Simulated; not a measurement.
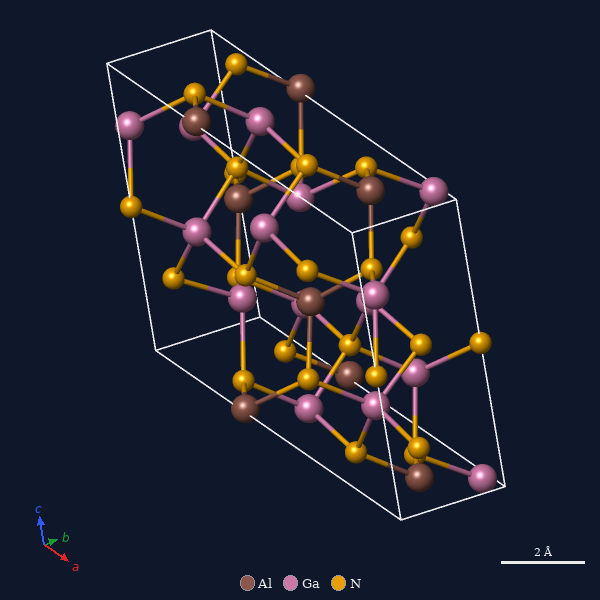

Figure: ball-and-stick view slightly off an axis. Atoms at the boundary of the supercell (the box) are drawn once for each face, edge or corner they touch. The host is AlGa₃N₄, in a cell of 32 sites, and the cell is neutral.

> Where does the cell differ from the host, and how?

A nitrogen vacancy. Around the empty site lie three Ga and one Al at about 1.9 Å.

Method used: unnamed code, DFT PBE, scalar-relativistic, plane waves, PAW. It ran with an energy cutoff of 420 eV, a 2×2×2 sampling of the Brillouin zone, Gaussian smearing of 0.01 eV, collinear spins.

> Does a spin moment come with the defect?

Yes, a net moment of 1.0 μB per cell in this solution.

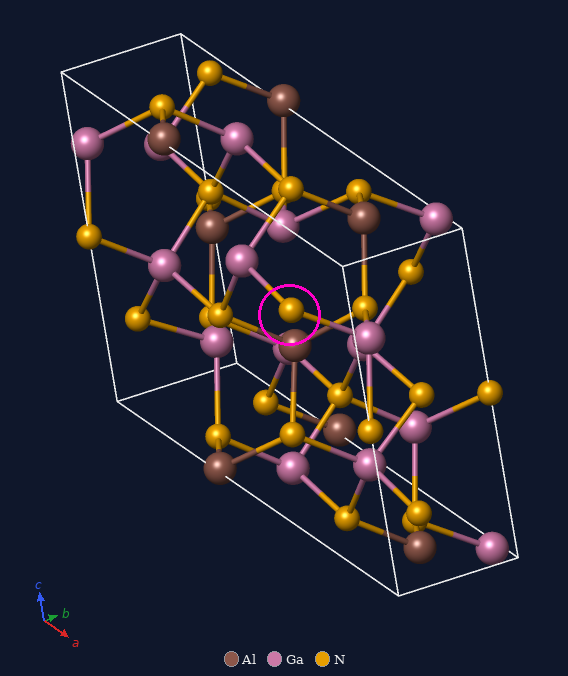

The same cell with a ring at the defect's site.

The atoms were relaxed in the host's cell with DFT PBE, scalar-relativistic, plane waves, PAW.

Run time: the PBE relaxation behind this (31 atoms in its input) needed 14 s of wall time on 4 threads of AMD EPYC 9R45 (Zen 5), with a peak memory of 1.5 GiB. The machine was shared, so the time is rough. The program was a development build.
